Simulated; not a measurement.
```xyz
3
Lattice="1.9847 -1.9847 0.0000 0.0000 1.9847 1.9847 -3.8546 -3.8546 3.8546" Properties=species:S:1:pos:R:3 pbc="T T T"
Ru    0.0000    0.0000    0.0000
Ru    0.0383   -1.9464    1.9464
Ru   -1.9081   -1.9081    3.8929
```

Space group R-3m; changed on purpose from its base cell (strained and moved within a subgroup); computed pressure about −31 GPa in this cell; computed without spin polarisation.

These are results of DFT PBEsol, scalar-relativistic, plane waves, PAW, not measurements.

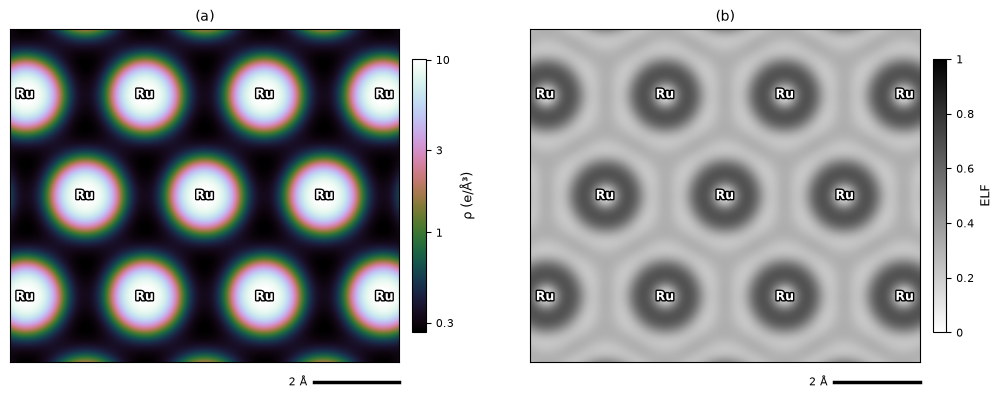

Ru. (a) valence pseudo-density; (b) ELF on the (011̄) plane of the conventional cell.

The density is the valence pseudo-density of a PAW calculation; it isn't the true density close to the nuclei.

Read the bonding off the picture.

- Atoms in the plane: Ru.
- Ru–Ru (2.75 Å): the density is about 0.35 e/Å³ at the midpoint; the ELF is about 0.30 at the midpoint.
- Ru–Ru (2.81 Å): the density is about 0.33 e/Å³ at the midpoint; the ELF is about 0.30 at the midpoint: no localised pair shows between them.
- Between the atoms the lowest density in this plane is 0.26 e/Å³.
- The features right at Ru lie inside the PAW spheres, where the map follows smoothed inner orbitals and isn't to be read closely.

Metal or insulator at this level of theory?

It has no gap at the Fermi level in this calculation.

The PBEsol single point behind this took 38 s (wall time) on one thread (processor not recorded). The command was `dft run input.yaml --threads 1 --pin off --max-ram 1331MiB --backend cpu --events-out ev --progress --plain --runs-dir out`. The program was a development build.
